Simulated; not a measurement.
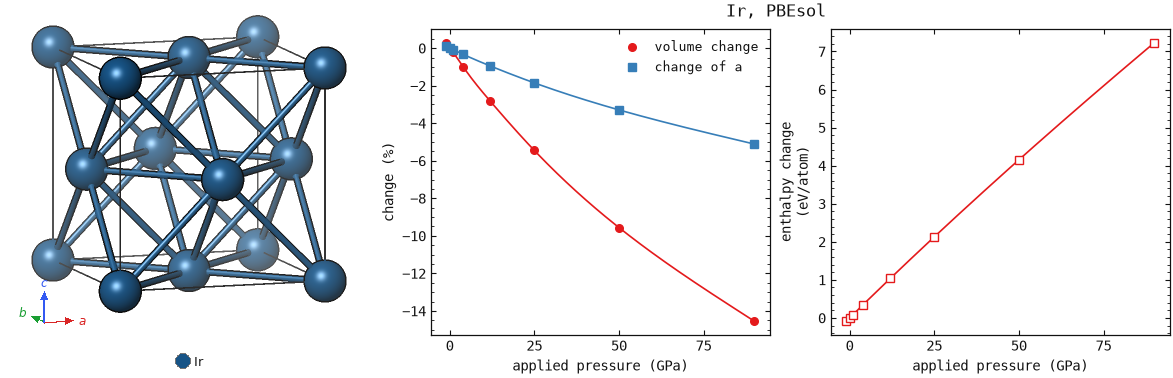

The plot gives the computed volume change, change of a and enthalpy change against applied pressure for Ir, space group Fm-3m (No. 225). The conventional cell is drawn beside the plot.

Cell as given: a = 2.708 Å, b = 2.708 Å, c = 2.708 Å, α = 60.00°, β = 60.00°, γ = 60.00°; 1 atom.

Computed with an electronic-structure code: volume, enthalpy and cell of a crystal along a series of hydrostatic pressures at zero temperature, keeping its symmetry; changes are against the given cell; the k mesh follows the cell and the gap; plane waves with PAW datasets, Γ-centred k mesh; energies extrapolated to zero smearing. Level: PBEsol, no spin polarisation.

wave cutoff 420 eV; occupations Gaussian; k mesh at zero pressure 18×18×18; smearing width at zero pressure 0.1 eV.

The change of b equals the change of a; the change of c equals the change of a.

**What does the volume change do across the range?**

It falls from 0.29 % at applied pressure −1 GPa to −14.55 % at 90 GPa.

**Read off the course of the change of a.**

It falls from 0.10 % at applied pressure −1 GPa to −5.11 % at 90 GPa.

**What does the enthalpy change do across the range?**

It rises from −0.09 eV/atom at applied pressure −1 GPa to 7.23 eV/atom at 90 GPa.

**Is there a gap?**

No, the levels on the k mesh show a metal at every point.

Caveats: far from the equilibrium volume.

Time and hardware: 8 timed runs behind this took 5.1 to 13 s of wall time each (median 9.1 s), on one thread of Arm Neoverse V1. Of these: PBEsol cell relaxation, 13 s. Launch command: `dft run input.yaml --threads 1 --pin off --max-ram 2560MiB --backend cpu --events-out ev --progress --plain --runs-dir out`. The hosts were shared, and the program was a development build.
